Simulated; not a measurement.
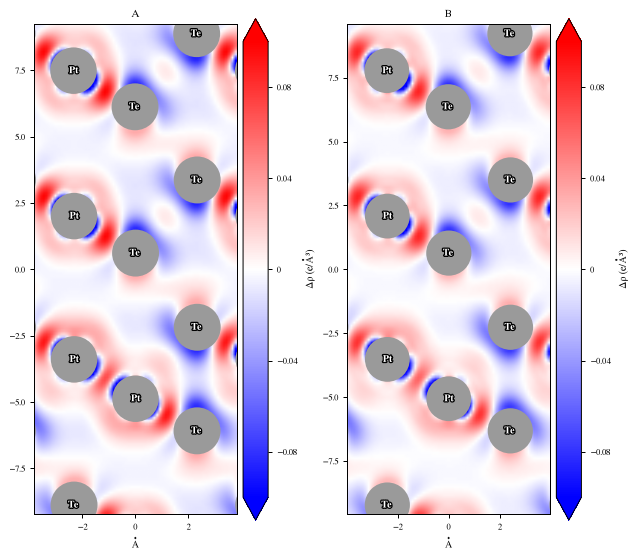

Te3Pt2: deformation density on the (010) plane of the conventional cell at two volumes, with the same fractional coordinates and one colour scale. Grey discs cover the cores.

Space group C2/m. The cell comes from a database of computed structures, not from a measurement.

These are results of DFT PBEsol, scalar-relativistic, plane waves, PAW, not measurements.

Question: Which panel is the larger cell, by how much, and what changes?

Answer: B is the larger cell: B has 112 % of the volume of A.
- From A to B, Pt–Te goes from 2.62 to 2.72 Å, and Δρ at its midpoint from +0.09 to +0.08 e/Å³.
- From A to B, Pt–Pt goes from 2.75 to 2.85 Å, and Δρ at its midpoint from +0.07 to +0.06 e/Å³.
- The pressure is −3 GPa in A and −11 GPa in B.
- Bader charges in A: Te +0.26 to +0.37 and Pt −0.50 to −0.40 e; in B: Te +0.21 to +0.32 and Pt −0.41 to −0.34 e.
- The rearranged charge is 0.25 e an atom in A and 0.25 e in B.
- The scaled cell isn't relaxed: forces reach 1.1 eV/Å.

Run times: of two timed runs behind this (inputs of 10 atoms), the shorter needed 1.8 min of wall time and the longer 1.9 min, on 2 threads of Intel Xeon Platinum 8259CL (Skylake/Cascade Lake). The hosts were shared, and the program was a development build.
